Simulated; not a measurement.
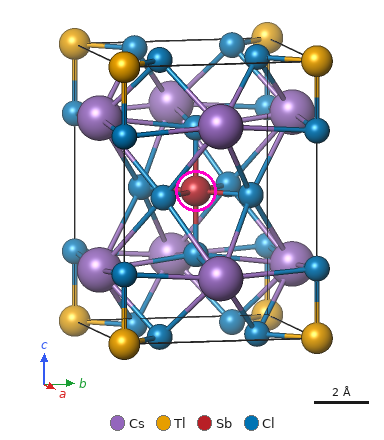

Ball-and-stick representation of a periodic structure, projected slightly off an axis. One conventional unit cell is framed, with atoms on its boundary repeated.

The lattice constants are a = 7.469 Å, b = 7.469 Å, c = 10.477 Å, α = 90.00°, β = 90.00°, γ = 90.00°.

The composition is Cs4TlSbCl12.

Q: Give the space group.

A: P4/mmm (No. 123).

Q: Look at the ringed atom: what is it and what does it bond to?

A: It is the only antimony atom in the cell, bonded to six Cl in an octahedral arrangement at about 2.4 Å.

Q: Is the bonded network molecular, chain-like, layered or three-dimensional?

A: With all bonds counted the structure is a three-dimensional framework. Leaving out the bonds to Cs, what remains is separate TlCl6 and SbCl6 groups.

The structure comes from a structure listed in the Materials Project. Earlier steps of the study may have refined or changed the cell and positions. A calculation with the program used it as input.

Run time: the run behind this (18 atoms in its input) took 8.6 s (wall time) on one NVIDIA H100 GPU, with 4 threads of AMD EPYC 7R13 (Zen 3). The host was shared, and the program was a development build.
